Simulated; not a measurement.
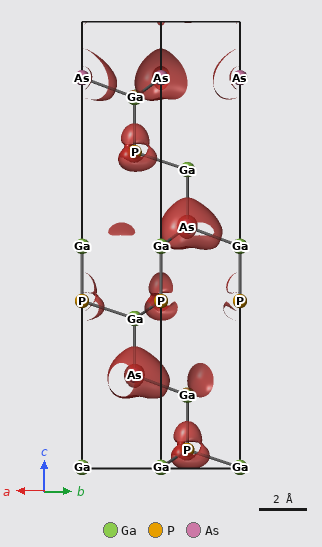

Figure 1: Ga2AsP. Density of the Kohn–Sham states from −0.6 to 0.0 eV about the valence-band maximum (the top of the valence band), scaled to one electron a cell: red surface at 0.03 1/Å³, in the conventional cell seen along [110].

Space group R3m. The cell comes from a database of computed structures, not from a measurement.

Theory: DFT PBEsol, scalar-relativistic, plane waves, PAW.

In a PAW calculation such maps are meaningful between the atoms, not at the nuclei.

Input file:

```
crystal:
  lattice:
    - [-1.965109438, 3.4036693891, 0.0]
    - [-3.930218876, 0.0, 0.0]
    - [-1.965109438, 1.134556463, 6.4172648725]
  atoms:
    - { symbol: Ga, position: [0.0024443, 0.0024443, 0.9926671] }
    - { symbol: Ga, position: [0.49750896, 0.49750896, 0.50747312] }
    - { symbol: P, position: [0.37498022, 0.37498022, 0.87505934] }
    - { symbol: As, position: [0.87506653, 0.87506653, 0.37480041] }
basis:
  ecutwfc: 500
  fft_grid_basis: typed
kpoints:
  mp_grid: { grid: [12, 12, 10] }
hamiltonian:
  xc: pbesol
  pseudopotentials: { kind: paw }
scf:
  occupations: { method: gaussian, width: 0.05 }
  n_extra_bands: 6
output:
  forces: true
  stress: false
  eigenvalues: true
  bader: false
  write_density: false
  volumetric_format: npy
  band_densities:
    - { e_range: [-1.07, -0.46] }
    - { e_range: [0.45, 1.06] }
    - { e_range: [-7.4, -5.08] }
    - { e_range: [-5.08, -2.77] }
    - { e_range: [-7.41, -0.44] }
    - { e_range: [-13.2, -10.3] }
    - { e_range: [-15.4, -15.02] }
  dos:
    e_range: [-30, 8]
    de: 0.02
    method: { smearing: { sigma: 0.03, scheme: gaussian } }
    projected: { site_lists: { As: [As], Ga: [Ga], P: [P] } }
checkpoint:
  read: start.run
  write: ck
  compress: false
  write_wavefunctions: false
  write_every: 100000
```

Launched as:

```sh
dft run input.yaml --threads 2 --pin off --max-ram 4096MiB --backend cpu --events-out ev --progress --plain --runs-dir out
```

The picture shows the conventional cell (a = 3.93 Å, b = 3.93 Å, c = 19.25 Å, α = 90.00°, β = 90.00°, γ = 120.00°).

Question: Describe these states.

Answer: Projected on a minimal set of atomic orbitals (Löwdin), they are As 4p (55 %), P 3p (25 %) and Ga 4p (20 %).
In space (atomic cells sized by Bader volumes) the density divides as As about 55 %, P about 25 % and Ga about 20 %.

Timing: of two timed runs behind this (inputs of 4 atoms), the shorter needed 1.8 min of wall time and the longer 2.8 min, on 2 threads of Arm Neoverse N1. The hosts were shared, so the times are rough. The program was a development build.
